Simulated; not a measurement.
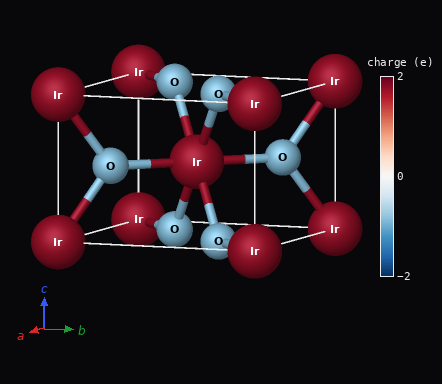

The crystal in a ball-and-stick representation, seen slightly off an axis. The simulation cell is outlined; an atom on or near a face, edge or corner is repeated at each equivalent position. The atoms of this IrO2 cell are coloured by their Bader charge.

All computed values are from the program, DFT, PAW plane waves, PBE. Settings: wavefunction cutoff 420 eV, the zone sampled with 8×8×11 points, Fermi-Dirac smearing of 0.1 eV, no spin polarisation.

Which way does the charge move?

Most positive: Ir; most negative: O. Charges: about Ir +1.7 e; O -0.9 e.

The picture shows a structure as deposited in the Crystallography Open Database, scaled to 103.8 % of the listed volume; the geometry isn't optimised. An electronic-structure calculation with the program was run on it.

Time and hardware: the run behind this (6 atoms in its input) took 43 s (wall time) on one thread (processor not recorded). The program was a development build.
